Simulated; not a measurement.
A series of calculations on Ge$_{2}$Mo

### A change

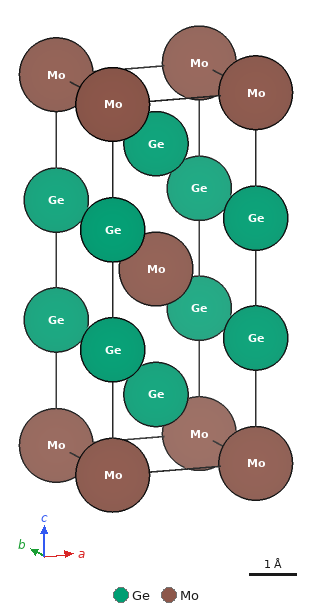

The starting point is a symmetric starting cell of Ge2Mo. Style: spheres-only. Shown: the conventional cell (2 times the calculation's cell), slightly off an axis. Lengths and directions refer to the drawn axes.

Computed with DFT PBEsol, scalar-relativistic, plane waves, PAW. Settings: plane-wave cutoff 420 eV; k-point mesh 18 × 18 × 18; occupations gaussian; smearing width 0.1 eV; no spin polarisation.

Now this is done to it. The cell is strained by −2.0 % along c and −5.0 % across it (volume −11.5 %) and the Ge atoms are displaced by 0.18 Å relative to the cell. No relaxation follows. The starting cell wasn't computed here and needn't be at equilibrium, so pressure and forces aren't due to the change alone.

**What does the calculation give for the changed structure?**

The pressure is 26.8 GPa (not all of it need come from the change, since the unchanged cell can be under pressure at this level too). The principal stresses (compression positive) are 21.6 GPa along c and 29.5 GPa across it. The largest forces, 3.4 eV/Å, act on 2 Ge atoms of the calculation's cell. The forces point straight back along the displacements (cosine −1.00). Near-neighbour distances before and after: Ge–Ge 2.647 → 2.955 Å, Ge–Ge 2.757 → 2.469 Å, Ge–Mo 2.770 → 2.535 Å, Ge–Mo 2.695 → 2.675 Å. The space group stays I4/mmm (No. 139).

Drawn alike, the variant:

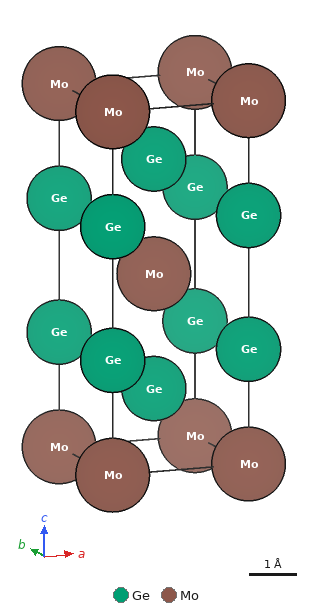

### Distortion

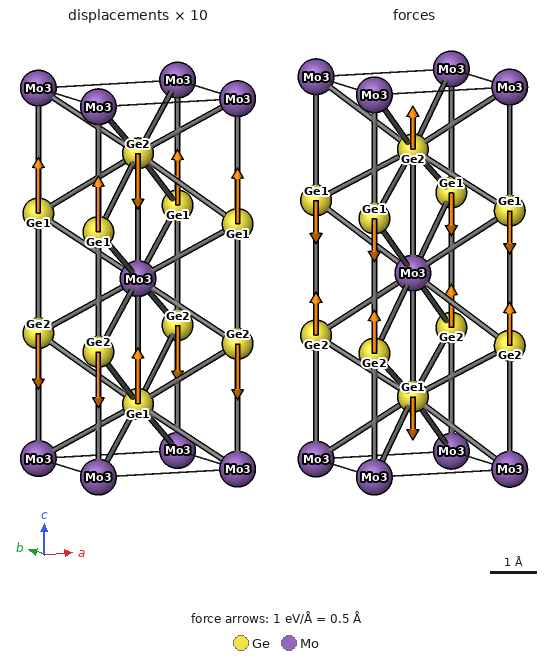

Left: a symmetric starting cell of Ge2Mo, with orange arrows for the displacements applied to it (without the part that the change of the cell carries along). Right: the displaced structure with the computed forces. Besides, the cell is strained by +3.2 % along c and −2.8 % across it (volume −2.5 %). Style: ball-and-stick. Shown: the conventional cell (2 times the calculation's cell), slightly off an axis. Lengths and directions refer to the drawn axes.

All numbers below come from an electronic-structure code, DFT PBEsol, scalar-relativistic, plane waves, PAW. Set-up: plane-wave cutoff 420 eV; k-point mesh 18 × 18 × 18; occupations gaussian; smearing width 0.1 eV; no spin polarisation.

> How do the forces relate to the distortion?

The Ge atoms are displaced by 0.13 Å relative to the cell: Ge2 0.13 Å along −c. No relaxation follows. The starting cell wasn't computed here and needn't be at equilibrium, so pressure and forces aren't due to the change alone. The pressure is 1.6 GPa (not all of it need come from the change, since the unchanged cell can be under pressure at this level too). The principal stresses (compression positive) are −10.2 GPa along c and 7.6 GPa across it. The largest forces, 2 eV/Å, act on Ge1 and Ge2; on Ge2 it points along +c. The forces point straight back along the displacements (cosine −1.00). Among the bonded contacts that change: Ge–Ge 2.647 → 2.985 Å, Ge–Ge 2.757 → 2.597 Å, Ge–Mo 2.770 → 2.732 Å, Ge–Mo 2.695 → 2.727 Å. The space group stays I4/mmm (No. 139).

### Distortion

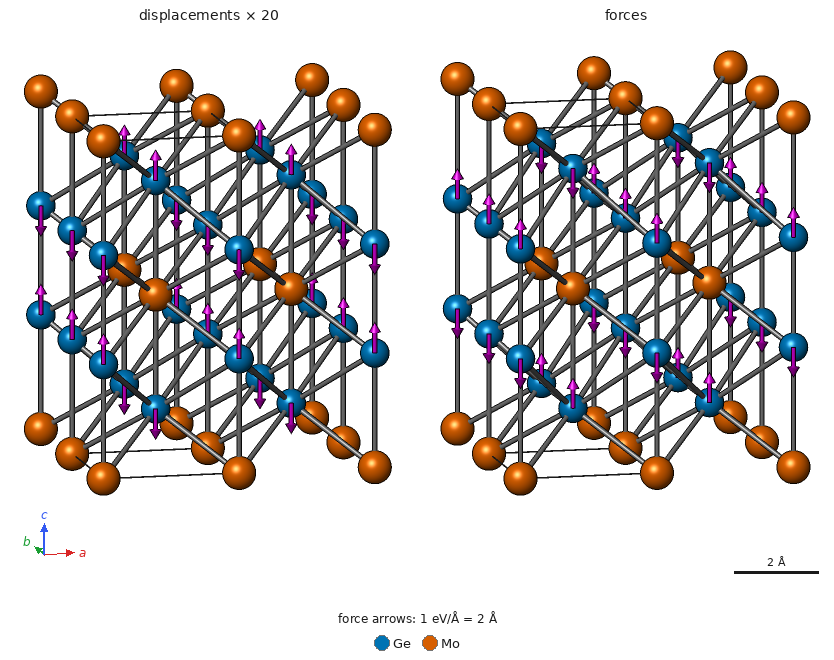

Left: a symmetric starting cell of Ge$_{2}$Mo, with purple arrows for the displacements applied to it (without the part that the change of the cell carries along). Right: the displaced structure with the computed forces. Besides, the cell is strained by +3.6 % along c and +0.6 % across it (volume +5.0 %). A ball-and-stick model of the conventional cell (2 times the calculation's cell), repeated 2 × 2 × 1 with one cell outlined, seen slightly off an axis. Lengths and directions refer to the drawn axes.

Computed with DFT PBEsol, scalar-relativistic, plane waves, PAW. Settings: plane-wave cutoff 420 eV; k-point mesh 18 × 18 × 18; occupations gaussian; smearing width 0.1 eV; no spin polarisation.

Q: Where do the forces point?

A: The Ge atoms are displaced by 0.04 Å relative to the cell. No relaxation follows. The starting cell wasn't computed here and needn't be at equilibrium, so pressure and forces aren't due to the change alone. The pressure is −8.8 GPa (not all of it need come from the change, since the unchanged cell can be under pressure at this level too). The principal stresses (compression positive) are −11.0 GPa along c and −7.7 GPa across it. The largest forces, 0.37 eV/Å, act on 2 Ge atoms of the calculation's cell. The forces point straight back along the displacements (cosine −1.00). Near-neighbour distances before and after: Ge–Mo 2.770 → 2.908 Å, Ge–Ge 2.757 → 2.839 Å, Ge–Ge 2.647 → 2.667 Å, Ge–Mo 2.695 → 2.713 Å. The space group stays I4/mmm (No. 139).

Timing: 3 timed runs behind this (PBEsol single point; inputs of 3 atoms) needed 26 to 37 s of wall time each, on one thread (processor not recorded). Launch command: `dft run input.yaml --threads 1 --pin off --max-ram 1331MiB --backend cpu --events-out ev --progress --plain --runs-dir out`. The program was a development build.
